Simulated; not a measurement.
# Geometry relaxation, with input and output: Ti$_{12}$HO$_{24}$ (part 5 of 5)

Ti$_{12}$HO$_{24}$ (slab, 37 atoms in the cell); DFT PBE+D3(BJ), scalar-relativistic, plane waves, PAW, spin-polarised; cutoff 420 eV, 4×5×1 k-mesh, Gaussian smearing of 0.05 eV, collinear spins. The structure derives from an entry of the Crystallography Open Database. The input holds or restrains some coordinates.

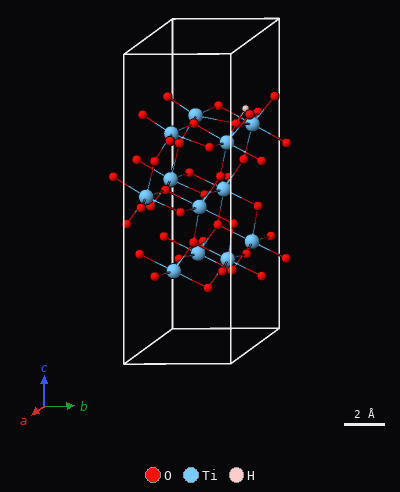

The geometry at step 8 of the log (ball-and-stick view of the cell of the calculation, with the vacuum cut short, seen slightly off an axis; bonded neighbours outside the cell are drawn too).

## Trajectory as extended XYZ, continued
```
37
Lattice="7.5747 0.0000 0.0000 -1.8937 5.1467 0.0000 0.0000 0.0000 28.3895" Properties=species:S:1:pos:R:3:forces:R:3 step=5 energy=-43682.85187
O     0.0000    3.2456    8.5000    0.0033  -1.6662   1.1633
O     3.7874    3.2456    8.5000   -0.0031  -1.6687   1.1602
Ti    0.0000    1.3935    9.2329   -0.0025   3.6099   1.4162
Ti    3.7874    1.3935    9.2329    0.0029   3.6179   1.4124
O     1.8937    1.0206    9.3804   -0.0002   0.2164  -0.9886
O     5.6811    1.0206    9.3804   -0.0004   0.2185  -0.9899
O     1.8937    4.6882    9.9657   -0.0033   0.2865   0.0733
O     5.6811    4.6882    9.9657    0.0037   0.2869   0.0678
Ti    0.0000    4.3153   10.1133   -0.0109  -1.5472  -2.5387
Ti    3.7874    4.3153   10.1133    0.0101  -1.5456  -2.5188
O     0.0000    2.4632   10.8462    0.0034  -0.9332   0.2395
O     3.7874    2.4632   10.8462   -0.0031  -0.9566   0.2261
O     0.0000    4.6391   12.0217    0.0103  -0.1030   0.5323
O     3.7874    4.6391   12.0217   -0.0088  -0.1015   0.4651
Ti    0.0000    2.7870   12.7546    0.0448  -0.1973   0.0643
Ti    3.7874    2.7870   12.7546   -0.0486  -0.1159   0.1232
O     1.8937    2.4141   12.9021   -0.0252   0.0833  -0.0267
O     5.6811    2.4141   12.9021    0.0230   0.2524   0.1090
O     3.7877    0.9448   13.5141   -0.0035   0.0070  -0.0501
O    -0.0004    0.9245   13.4866    0.0043   0.0228  -0.0567
Ti    1.8967    0.5435   13.5525   -0.0100   0.2141   0.1118
Ti    5.6782    0.5331   13.5574    0.0070   0.1939   0.1045
O     0.0637    3.9133   14.4465    0.0263  -0.0952   0.0185
O     3.7227    3.9094   14.4423   -0.0243  -0.0730   0.0147
O     1.8475    1.0438   15.5140    0.0140  -0.0535  -0.1472
O     5.7260    1.0254   15.5109   -0.0179  -0.0578  -0.1423
Ti   -0.0991    4.3019   16.3304   -0.0064  -0.1061  -0.2003
Ti    3.8825    4.3075   16.3428    0.0286  -0.1690  -0.1978
O     1.8932    4.1033   16.7522   -0.0278  -0.0915  -0.0357
O     5.6803    3.9262   16.4437   -0.0046   0.1000   0.1165
O     3.7753    2.4633   17.1781    0.0494   0.0223  -0.0324
O     0.0063    2.4952   17.2082   -0.0365   0.0314  -0.0268
Ti    1.8827    1.8935   17.0724    0.0100  -0.0341   0.0399
Ti    5.6879    1.9084   17.0513   -0.0037  -0.0747   0.0960
O     1.8784    0.3280   17.9016   -0.0262   0.1862   0.1213
O     5.6929    0.3219   17.8922    0.0279   0.1781   0.0953
H     1.8921    4.6213   17.5840   -0.0021   0.0624   0.1808
37
Lattice="7.5747 0.0000 0.0000 -1.8937 5.1467 0.0000 0.0000 0.0000 28.3895" Properties=species:S:1:pos:R:3:forces:R:3 step=6 energy=-43682.87784
O     0.0000    3.2456    8.5000    0.0030  -1.6706   1.1639
O     3.7874    3.2456    8.5000   -0.0029  -1.6746   1.1600
Ti    0.0000    1.3935    9.2329   -0.0025   3.6022   1.4066
Ti    3.7874    1.3935    9.2329    0.0031   3.6110   1.4014
O     1.8937    1.0206    9.3804   -0.0005   0.2186  -0.9863
O     5.6811    1.0206    9.3804   -0.0002   0.2215  -0.9879
O     1.8937    4.6882    9.9657   -0.0046   0.2870   0.0713
O     5.6811    4.6882    9.9657    0.0050   0.2872   0.0656
Ti    0.0000    4.3153   10.1133   -0.0109  -1.5329  -2.5255
Ti    3.7874    4.3153   10.1133    0.0101  -1.5281  -2.4960
O     0.0000    2.4632   10.8462    0.0033  -0.9375   0.2570
O     3.7874    2.4632   10.8462   -0.0031  -0.9626   0.2476
O     0.0000    4.6391   12.0217    0.0078  -0.1215   0.5581
O     3.7874    4.6391   12.0217   -0.0071  -0.1085   0.4934
Ti    0.0000    2.7870   12.7546    0.0601  -0.1146   0.0125
Ti    3.7874    2.7870   12.7546   -0.0611   0.0038   0.0450
O     1.8937    2.4141   12.9021   -0.0209   0.1401  -0.0593
O     5.6811    2.4141   12.9021    0.0181   0.3378   0.0937
O     3.7873    0.9486   13.5053    0.0044  -0.0123  -0.0445
O    -0.0001    0.9266   13.4771   -0.0021   0.0050  -0.0377
Ti    1.8977    0.5592   13.5465   -0.0368   0.0612   0.1206
Ti    5.6764    0.5498   13.5526    0.0379   0.0384   0.0985
O     0.0741    3.9088   14.4498    0.0129  -0.0616   0.0575
O     3.7135    3.9094   14.4435   -0.0127  -0.0696   0.0490
O     1.8525    1.0409   15.4987    0.0281  -0.0771  -0.1697
O     5.7224    1.0282   15.4965   -0.0349  -0.0481  -0.0930
Ti   -0.0936    4.3111   16.3197    0.0691   0.0108   0.0169
Ti    3.8826    4.3157   16.3277   -0.0569  -0.0637   0.0312
O     1.8922    4.1047   16.8468    0.0214   0.1024  -0.0703
O     5.6834    3.9644   16.4676   -0.0287   0.1200   0.0484
O     3.7827    2.4731   17.1345    0.0433   0.0270   0.0066
O     0.0020    2.5043   17.1715   -0.0440   0.0481  -0.0265
Ti    1.8836    1.9135   17.0499    0.0030  -0.0341   0.1868
Ti    5.6889    1.9223   17.0406    0.0111  -0.1149   0.0095
O     1.8721    0.3842   17.9161   -0.0092   0.0005  -0.0643
O     5.7036    0.3618   17.8970    0.0064   0.0355   0.0059
H     1.8985    4.6211   17.6838   -0.0093  -0.0255  -0.0457
37
Lattice="7.5747 0.0000 0.0000 -1.8937 5.1467 0.0000 0.0000 0.0000 28.3895" Properties=species:S:1:pos:R:3:forces:R:3 step=7 energy=-43682.88506
O     0.0000    3.2456    8.5000    0.0030  -1.6753   1.1612
O     3.7874    3.2456    8.5000   -0.0029  -1.6770   1.1584
Ti    0.0000    1.3935    9.2329   -0.0021   3.6036   1.4096
Ti    3.7874    1.3935    9.2329    0.0027   3.6116   1.4064
O     1.8937    1.0206    9.3804   -0.0004   0.2206  -0.9885
O     5.6811    1.0206    9.3804   -0.0002   0.2232  -0.9896
O     1.8937    4.6882    9.9657   -0.0027   0.2891   0.0675
O     5.6811    4.6882    9.9657    0.0031   0.2894   0.0619
Ti    0.0000    4.3153   10.1133   -0.0105  -1.5285  -2.4995
Ti    3.7874    4.3153   10.1133    0.0097  -1.5287  -2.4827
O     0.0000    2.4632   10.8462    0.0040  -0.9429   0.2536
O     3.7874    2.4632   10.8462   -0.0041  -0.9650   0.2383
O     0.0000    4.6391   12.0217    0.0035  -0.1388   0.5986
O     3.7874    4.6391   12.0217   -0.0022  -0.1375   0.5263
Ti    0.0000    2.7870   12.7546    0.0540  -0.0765  -0.0089
Ti    3.7874    2.7870   12.7546   -0.0535  -0.0078   0.0427
O     1.8937    2.4141   12.9021   -0.0241   0.1286  -0.0614
O     5.6811    2.4141   12.9021    0.0241   0.3199   0.1045
O     3.7879    0.9462   13.4981    0.0035  -0.0136  -0.0378
O    -0.0003    0.9261   13.4724   -0.0031  -0.0134  -0.0073
Ti    1.8969    0.5622   13.5491    0.0008   0.0261   0.0609
Ti    5.6774    0.5495   13.5547   -0.0013   0.0282   0.0489
O     0.0769    3.9018   14.4550   -0.0118  -0.0194  -0.0272
O     3.7111    3.8989   14.4501    0.0110  -0.0259  -0.0355
O     1.8606    1.0394   15.4930    0.0190   0.0176   0.0081
O     5.7154    1.0190   15.4896   -0.0196   0.0213   0.0054
Ti   -0.0905    4.3145   16.3151   -0.0606  -0.0497  -0.0218
Ti    3.8802    4.3109   16.3277    0.0683  -0.0688  -0.0277
O     1.8932    4.1167   16.8345    0.0062  -0.0159  -0.0809
O     5.6833    3.9794   16.4797   -0.0028   0.0467   0.0102
O     3.7881    2.4740   17.1374   -0.0573  -0.0004   0.0168
O     0.0001    2.5090   17.1606    0.0509  -0.0227   0.0096
Ti    1.8860    1.9145   17.0534   -0.0354  -0.0224  -0.0069
Ti    5.6904    1.9163   17.0354    0.0355   0.0417  -0.0016
O     1.8698    0.3883   17.9138    0.0228   0.0038   0.0094
O     5.7077    0.3653   17.8979   -0.0228   0.0235   0.0177
H     1.8980    4.6319   17.6692   -0.0045   0.0352   0.0613
37
Lattice="7.5747 0.0000 0.0000 -1.8937 5.1467 0.0000 0.0000 0.0000 28.3895" Properties=species:S:1:pos:R:3:forces:R:3 step=8 energy=-43682.88698
O     0.0000    3.2456    8.5000    0.0030  -1.6795   1.1583
O     3.7874    3.2456    8.5000   -0.0029  -1.6809   1.1552
Ti    0.0000    1.3935    9.2329   -0.0024   3.6058   1.4141
Ti    3.7874    1.3935    9.2329    0.0029   3.6142   1.4127
O     1.8937    1.0206    9.3804   -0.0005   0.2226  -0.9909
O     5.6811    1.0206    9.3804    0.0000   0.2254  -0.9921
O     1.8937    4.6882    9.9657   -0.0028   0.2914   0.0629
O     5.6811    4.6882    9.9657    0.0032   0.2920   0.0574
Ti    0.0000    4.3153   10.1133   -0.0100  -1.5255  -2.4785
Ti    3.7874    4.3153   10.1133    0.0093  -1.5276  -2.4633
O     0.0000    2.4632   10.8462    0.0046  -0.9475   0.2450
O     3.7874    2.4632   10.8462   -0.0047  -0.9657   0.2256
O     0.0000    4.6391   12.0217    0.0013  -0.1423   0.6181
O     3.7874    4.6391   12.0217   -0.0002  -0.1389   0.5448
Ti    0.0000    2.7870   12.7546    0.0434  -0.0672  -0.0299
Ti    3.7874    2.7870   12.7546   -0.0431   0.0001   0.0186
O     1.8937    2.4141   12.9021   -0.0277   0.1174  -0.0506
O     5.6811    2.4141   12.9021    0.0278   0.3005   0.1055
O     3.7881    0.9434   13.4910   -0.0021  -0.0172  -0.0102
O    -0.0005    0.9250   13.4717    0.0015  -0.0109   0.0089
Ti    1.8970    0.5629   13.5521   -0.0021   0.0130  -0.0078
Ti    5.6773    0.5502   13.5574    0.0027   0.0191   0.0022
O     0.0726    3.8970   14.4538   -0.0098   0.0037  -0.0152
O     3.7152    3.8937   14.4490    0.0126   0.0166   0.0037
O     1.8664    1.0369   15.4922    0.0026   0.0002  -0.0109
O     5.7095    1.0201   15.4906   -0.0044   0.0017  -0.0314
Ti   -0.0905    4.3105   16.3122   -0.0159  -0.0187  -0.0203
Ti    3.8805    4.3078   16.3262    0.0157  -0.0127  -0.0152
O     1.8932    4.1180   16.8205    0.0001  -0.0303  -0.0577
O     5.6833    3.9857   16.4847   -0.0025   0.0044   0.0196
O     3.7843    2.4750   17.1420   -0.0010   0.0346  -0.0036
O     0.0033    2.5049   17.1581    0.0049   0.0071   0.0098
Ti    1.8853    1.9111   17.0534    0.0117   0.0065   0.0023
Ti    5.6910    1.9193   17.0360   -0.0137  -0.0169   0.0094
O     1.8751    0.3865   17.9133    0.0080  -0.0253   0.0164
O     5.7015    0.3710   17.8985   -0.0069  -0.0176   0.0140
H     1.8966    4.6320   17.6559   -0.0024   0.0483   0.0730
37
Lattice="7.5747 0.0000 0.0000 -1.8937 5.1467 0.0000 0.0000 0.0000 28.3895" Properties=species:S:1:pos:R:3:forces:R:3 step=9 energy=-43682.88751
O     0.0000    3.2456    8.5000    0.0029  -1.6803   1.1579
O     3.7874    3.2456    8.5000   -0.0028  -1.6821   1.1546
Ti    0.0000    1.3935    9.2329   -0.0027   3.6057   1.4139
Ti    3.7874    1.3935    9.2329    0.0032   3.6139   1.4132
O     1.8937    1.0206    9.3804   -0.0007   0.2230  -0.9909
O     5.6811    1.0206    9.3804    0.0003   0.2261  -0.9926
O     1.8937    4.6882    9.9657   -0.0034   0.2919   0.0616
O     5.6811    4.6882    9.9657    0.0037   0.2926   0.0565
Ti    0.0000    4.3153   10.1133   -0.0094  -1.5242  -2.4755
Ti    3.7874    4.3153   10.1133    0.0088  -1.5260  -2.4567
O     0.0000    2.4632   10.8462    0.0049  -0.9492   0.2439
O     3.7874    2.4632   10.8462   -0.0049  -0.9646   0.2261
O     0.0000    4.6391   12.0217   -0.0017  -0.1502   0.6122
O     3.7874    4.6391   12.0217    0.0023  -0.1477   0.5470
Ti    0.0000    2.7870   12.7546    0.0364  -0.0656  -0.0356
Ti    3.7874    2.7870   12.7546   -0.0366   0.0053   0.0072
O     1.8937    2.4141   12.9021   -0.0269   0.1235  -0.0445
O     5.6811    2.4141   12.9021    0.0267   0.2976   0.1020
O     3.7879    0.9405   13.4861   -0.0011  -0.0008   0.0012
O    -0.0004    0.9242   13.4722    0.0005   0.0033   0.0050
Ti    1.8968    0.5636   13.5518   -0.0016   0.0044  -0.0037
Ti    5.6774    0.5515   13.5575    0.0030   0.0067  -0.0057
O     0.0684    3.8953   14.4524   -0.0001   0.0015  -0.0015
O     3.7194    3.8940   14.4493    0.0000  -0.0019  -0.0040
O     1.8695    1.0348   15.4918   -0.0022   0.0093   0.0193
O     5.7058    1.0199   15.4897    0.0006   0.0206   0.0150
Ti   -0.0908    4.3067   16.3107    0.0026  -0.0028   0.0015
Ti    3.8804    4.3062   16.3252   -0.0048   0.0029  -0.0097
O     1.8924    4.1193   16.8198    0.0033  -0.0328  -0.0311
O     5.6830    3.9878   16.4904    0.0047  -0.0126   0.0154
O     3.7831    2.4781   17.1432    0.0104  -0.0022   0.0024
O     0.0040    2.5017   17.1595   -0.0113   0.0052  -0.0054
Ti    1.8866    1.9085   17.0551   -0.0075  -0.0288   0.0043
Ti    5.6889    1.9169   17.0384    0.0061  -0.0135  -0.0102
O     1.8798    0.3828   17.9154   -0.0044   0.0239  -0.0196
O     5.6963    0.3688   17.9001    0.0056   0.0131   0.0016
H     1.8950    4.6355   17.6555   -0.0038   0.0148   0.0246
37
Lattice="7.5747 0.0000 0.0000 -1.8937 5.1467 0.0000 0.0000 0.0000 28.3895" Properties=species:S:1:pos:R:3:forces:R:3 step=10 energy=-43682.88762
O     0.0000    3.2456    8.5000    0.0028  -1.6805   1.1579
O     3.7874    3.2456    8.5000   -0.0027  -1.6824   1.1544
Ti    0.0000    1.3935    9.2329   -0.0027   3.6057   1.4134
Ti    3.7874    1.3935    9.2329    0.0032   3.6138   1.4131
O     1.8937    1.0206    9.3804   -0.0008   0.2230  -0.9908
O     5.6811    1.0206    9.3804    0.0003   0.2262  -0.9926
O     1.8937    4.6882    9.9657   -0.0035   0.2919   0.0614
O     5.6811    4.6882    9.9657    0.0038   0.2926   0.0564
Ti    0.0000    4.3153   10.1133   -0.0092  -1.5235  -2.4751
Ti    3.7874    4.3153   10.1133    0.0085  -1.5253  -2.4556
O     0.0000    2.4632   10.8462    0.0048  -0.9501   0.2440
O     3.7874    2.4632   10.8462   -0.0049  -0.9646   0.2264
O     0.0000    4.6391   12.0217   -0.0034  -0.1471   0.6154
O     3.7874    4.6391   12.0217    0.0039  -0.1448   0.5505
Ti    0.0000    2.7870   12.7546    0.0365  -0.0596  -0.0386
Ti    3.7874    2.7870   12.7546   -0.0367   0.0076   0.0037
O     1.8937    2.4141   12.9021   -0.0265   0.1248  -0.0426
O     5.6811    2.4141   12.9021    0.0262   0.2970   0.0999
O     3.7877    0.9401   13.4855   -0.0003   0.0015   0.0053
O    -0.0003    0.9247   13.4731   -0.0004   0.0011   0.0029
Ti    1.8966    0.5639   13.5519    0.0037  -0.0023  -0.0048
Ti    5.6776    0.5523   13.5575   -0.0024  -0.0025  -0.0080
O     0.0672    3.8949   14.4519    0.0015   0.0032   0.0061
O     3.7207    3.8941   14.4489   -0.0016  -0.0008   0.0043
O     1.8694    1.0339   15.4928   -0.0003   0.0005  -0.0055
O     5.7055    1.0206   15.4899    0.0002  -0.0030  -0.0046
Ti   -0.0909    4.3047   16.3106   -0.0049  -0.0016  -0.0068
Ti    3.8805    4.3051   16.3250    0.0025  -0.0032  -0.0022
O     1.8923    4.1158   16.8189    0.0030   0.0012   0.0017
O     5.6831    3.9863   16.4928   -0.0017  -0.0012   0.0047
O     3.7838    2.4773   17.1439   -0.0057  -0.0043   0.0001
O     0.0031    2.5002   17.1591    0.0069   0.0019  -0.0009
Ti    1.8862    1.9062   17.0558    0.0033   0.0159  -0.0077
Ti    5.6889    1.9153   17.0387   -0.0039   0.0099   0.0015
O     1.8794    0.3815   17.9146    0.0006  -0.0113   0.0135
O     5.6965    0.3679   17.9004    0.0006  -0.0063   0.0031
H     1.8943    4.6331   17.6550   -0.0009  -0.0033  -0.0042
```

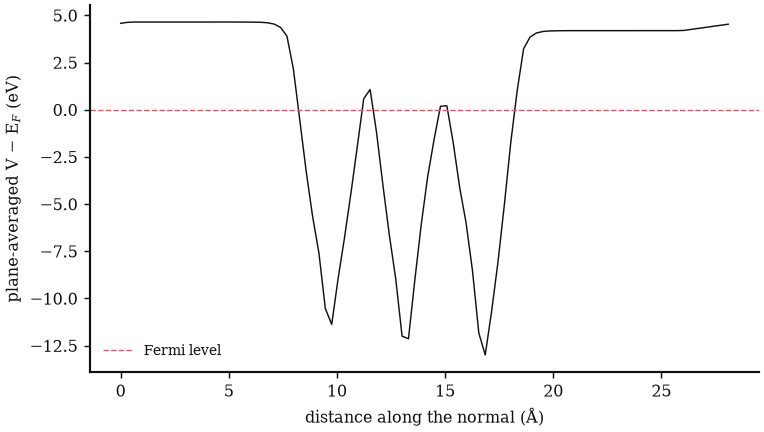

Plane average of the electrostatic potential energy of an electron across the cell, from the Fermi level. The vacuum level lies 4.19 eV above the Fermi level on the upper side and 4.65 eV on the lower.

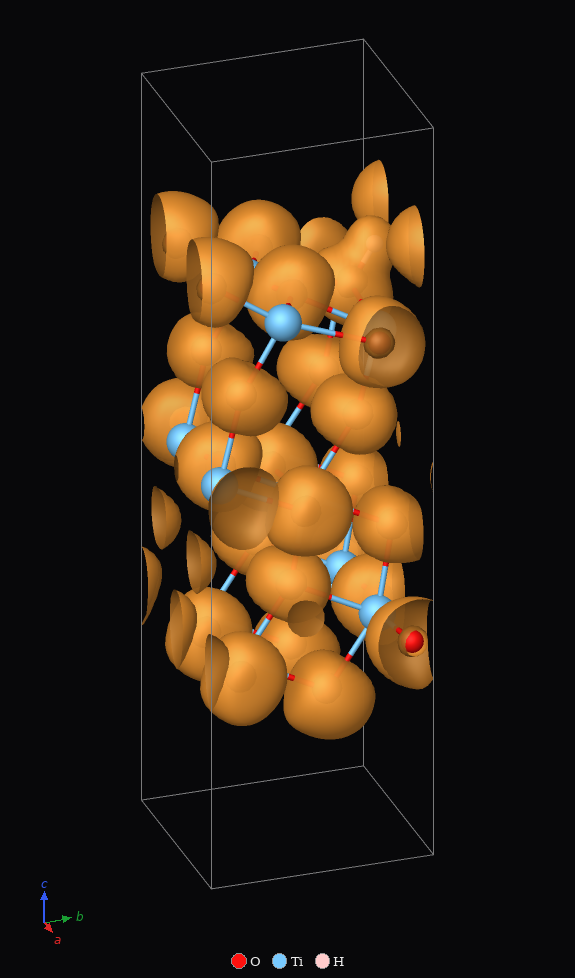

Isosurface of the ELF at 0.65 (orange), seen slightly off an axis. Only the valence region is drawn (cores and ρ < 0.01 e/Å³ removed). Sticks mark near contacts. Along the contacts the grid gives the following. Ti–O (1.75 Å): the ELF is about 0.30 at the midpoint (a polar contact without a shared pair, in a metal). In a PAW calculation such maps are meaningful between the atoms, not at the nuclei.

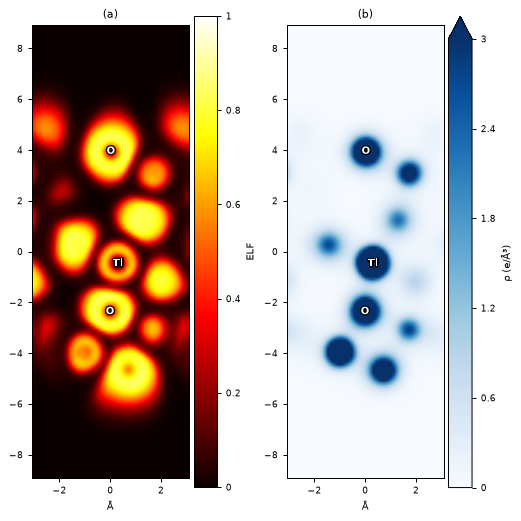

(a) ELF; (b) valence charge density (pseudo) on the (100) plane of the calculation cell, a cut from vacuum to vacuum. The section cuts through O and Ti sites. Ti–O (1.94 Å): ρ at the midpoint is about 0.74 e/Å³; the ELF is about 0.20 at the midpoint; a polar contact without a shared pair, in a metal. Ti–O (1.94 Å): the density is about 0.74 e/Å³ at the midpoint; the ELF is about 0.20 at the midpoint (a polar contact without a shared pair, in a metal). The density dies away to nearly zero in the vacuum. The strong features right at Ti lie inside the PAW spheres (semicore, d or f shells) and say nothing about bonding.

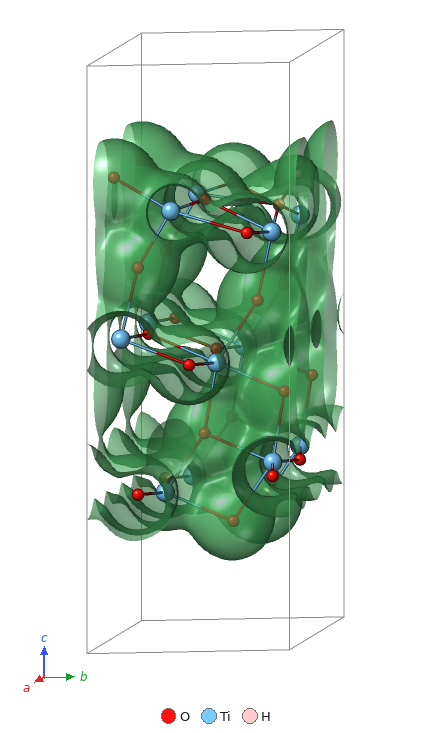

Isosurface of the valence electron density at 0.2 e/Å³ (green), seen slightly off an axis. Sticks mark near contacts. At this value the density is joined into sheets; it holds about 95 % of the electrons treated as valence (semicore included). On the grid the lowest density along these lines, outside the cores, is 2.1 e/Å³ (O–H, 0.98 Å), 1.3 e/Å³ (Ti–O, 1.75 Å), 0.28 e/Å³ (Ti–Ti, 2.85 Å) and 1.1 e/Å³ (Ti–O, 1.79 Å).

## Key numbers

| quantity | value |
| --- | --- |
| outcome | converged under the restraints of the input |
| electrons treated | 289 |
| free energy | −43682.8876 eV |
| work function, top face | 4.19 eV |
| work function, bottom face | 4.65 eV |
| Fermi energy | 0.956 eV |
| gap on the k-point mesh | none (metallic) |
| net moment of the cell | 0.00 μB |
| integrated absolute moment | 0.00 μB |
| final volume | 1106.77 Å³ |
| work function (upper face) | 4.19 eV |
| largest force (length of the vector) at the end, held atoms and coordinates included | 3.880 eV/Å |
| wall time | 59 min (CPU time 7.7 h) |
| peak memory | 8.4 GiB |

## Notes

The program warns: starting moments were lost or changed; the exchange-correlation potential is rough where the density is thin.

Hardware used: 8 threads of Arm Neoverse N1. The host was shared with other jobs. The program was a development build.
